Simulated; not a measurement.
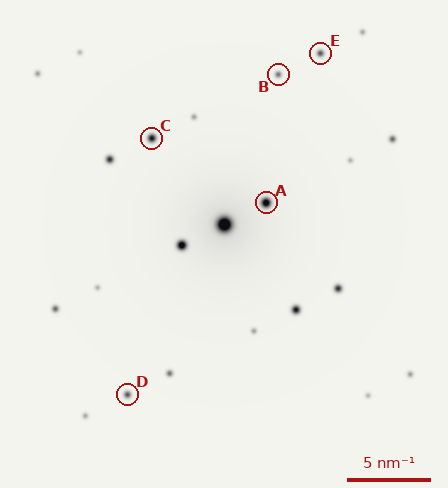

Simulated selected-area electron diffraction pattern (80 kV, kinematic approximation, thin crystal, B = 0.5 Å² for all atoms). The zone axis points towards the electron source and the pattern is seen from the source side.

TiO₂, space group I4_1/amd (No. 141), a = 3.785 Å, c = 9.514 Å. Structure: the input geometry of an electronic-structure calculation (not necessarily at equilibrium).

Spot A is indexed 0 -1 1 and spot B 2 -3 -1.

Question: Give hkl for C, D, E.

Answer: C = −3A + B = 2 0 -4 (d = 1.481 Å). D = −A − B = -2 4 0 (d = 0.846 Å). E = A + B = 2 -4 0 (d = 0.846 Å).

Question: Which zone axis is this?

Answer: The cross product of A and B is parallel to [211]; every spot obeys hu + kv + lw = 0.

Time and hardware: the run behind this (6 atoms in its input) needed 21 s on 2 threads of Arm Neoverse V2. The host was shared with other jobs. The program was a development build.
